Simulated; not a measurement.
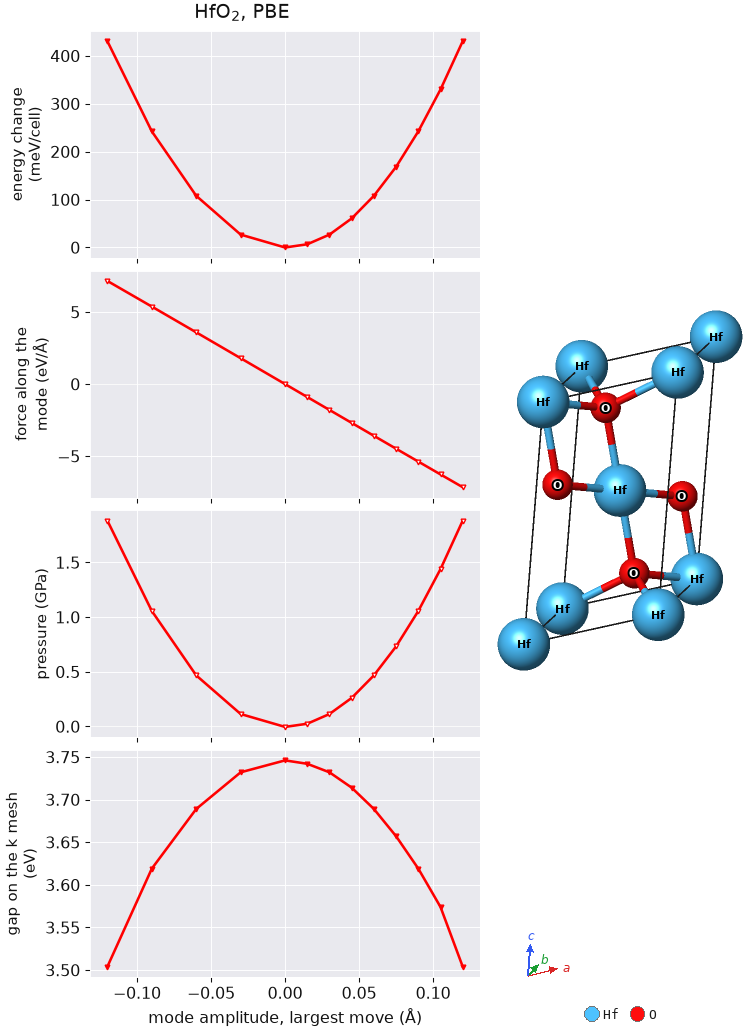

The plot gives the computed energy change, force along the mode, pressure and gap on the k mesh against mode amplitude for HfO₂, space group Fm-3m (No. 225). The cell is drawn beside the plot.

Starting cell:
```
CELL_PARAMETERS angstrom
0.00000 -2.54881 -2.54881
-2.54881 0.00000 -2.54881
2.54881 2.54881 -5.09761
ATOMIC_POSITIONS crystal
Hf 0.00000 0.00000 0.00000
Hf 0.50000 0.50000 0.50000
O 0.12500 0.12500 0.62500
O 0.62500 0.62500 0.12500
O 0.37500 0.37500 0.87500
O 0.87500 0.87500 0.37500
```

Displacement pattern for amplitude 1 (x, y, z for each atom, in the order of the cell):
| atom | x | y | z |
| --- | --- | --- | --- |
| Hf1 | 0.06 | 0.06 | −0.06 |
| Hf2 | −0.06 | −0.06 | 0.06 |
| O3 | 0.58 | 0.58 | −0.58 |
| O4 | −0.58 | −0.58 | 0.58 |
| O5 | −0.58 | −0.58 | 0.58 |
| O6 | 0.58 | 0.58 | −0.58 |

How it was computed, with an electronic-structure code: a normal mode of the cell frozen into a crystal at growing amplitude, by plane-wave density functional theory with PAW datasets, free energies less that of the undisturbed cell, pressure positive in compression; scalar-relativistic. Level: PBE, no spin polarisation.

wave cutoff 420 eV; k mesh 6×6×8; occupations Gaussian; smearing width 0.05 eV; k shift (0, 0, 0) (mesh steps); start relaxed.

The points at mode amplitude −0.09, −0.03, 0.06 and 0.12 follow from computed ones by symmetry.

Question: Is the given structure stable along this path?

Answer: Yes: the energy rises on both sides of the starting structure, which is therefore a minimum along this path.

Question: What does the force along the mode do across the range?

Answer: It falls from 7.2 eV/Å at mode amplitude −0.120 Å to −7.2 eV/Å at 0.120 Å, and changes sign near 0.000 Å.

Question: What does the pressure do across the range?

Answer: It goes from 1.882 GPa at mode amplitude −0.120 Å to 1.882 GPa at 0.120 Å, not monotonically, with a low of −0.004 GPa at 0.000 Å.

Question: Does the gap close anywhere in the range?

Answer: It stays open and runs from 3.504 eV at mode amplitude −0.120 Å to 3.504 eV at 0.120 Å, with its largest value, 3.746 eV, at 0.000 Å.

Run times: 9 of the runs behind this (PBE single point; inputs of 6 atoms) needed 11 to 20 s of wall time each (median 15 s), on 2 threads of Intel Xeon at 2.5 GHz (Skylake/Cascade Lake). Launch command: `dft run input.yaml --threads 2 --pin off --max-ram 5120MiB --backend cpu --events-out ev --progress --plain --runs-dir out`. The hosts were shared, and the program was a development build.
